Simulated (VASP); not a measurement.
System: wurtzite CdS, space group P6_3mc (No. 186), 4 atoms in the cell.

```cif
data_structure
_symmetry_space_group_name_H-M 'P 1'
_symmetry_Int_Tables_number 1
_cell_length_a 4.1315
_cell_length_b 4.1315
_cell_length_c 6.7246
_cell_angle_alpha 90.000
_cell_angle_beta 90.000
_cell_angle_gamma 120.000
_cell_volume 99.40
loop_
_atom_site_label
_atom_site_type_symbol
_atom_site_fract_x
_atom_site_fract_y
_atom_site_fract_z
_atom_site_occupancy
Cd1 Cd 0.33333 0.66667 0.99932 1
Cd2 Cd 0.66667 0.33333 0.49932 1
S1 S 0.33333 0.66667 0.37568 1
S2 S 0.66667 0.33333 0.87568 1
```

Level of theory: PBEsol, VASP PAW PBE potentials, release 64 (Cd, S), no spin polarisation, no spin-orbit coupling, 9×9×4 k mesh, 520 eV cutoff, Gaussian smearing of 0.03 eV; code VASP 6.6.1.

What does the calculation give for the electronic structure?

There is a gap; over the k points computed it is 1.08 eV (direct to within 0.02 eV). Within the window shown, the tallest peak of the filled states lies 7.4 eV under the valence-band top, at about 24 states per eV and cell.

The PAW data sets were made with another functional. LDA, GGA and most meta-GGA functionals understate gaps. The cell was relaxed beforehand with PBEsol.

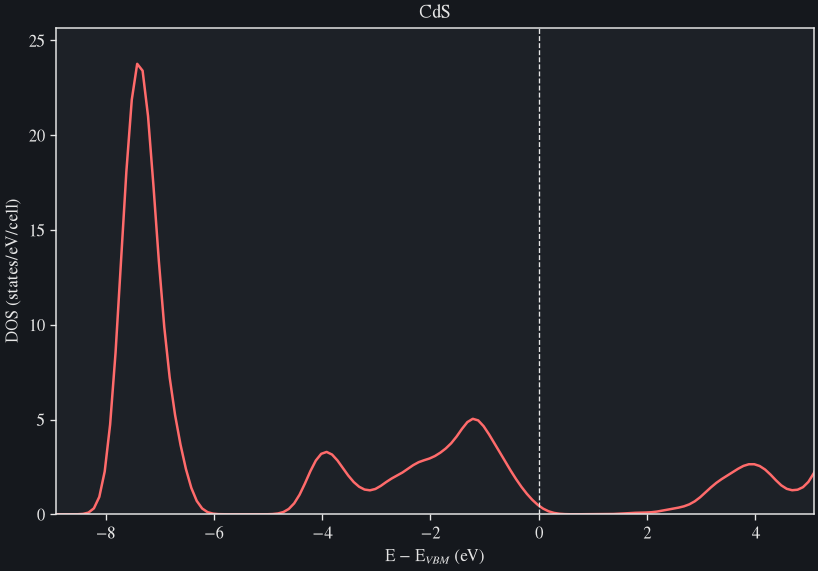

Density of states. Energies are counted from the top of the valence band. The DOS curve is built from the levels of the k mesh with Gaussians 0.55 eV wide, which also blur the band edges; ripples of that width can come from the mesh.

The PBEsol band structure behind this (4 atoms in its input) needed 72 s on one MPI rank of Intel Xeon 6975P-C (Granite Rapids). Launch command: `mpirun -np 1 vasp_std > vasp.out`. The host was shared with other jobs.
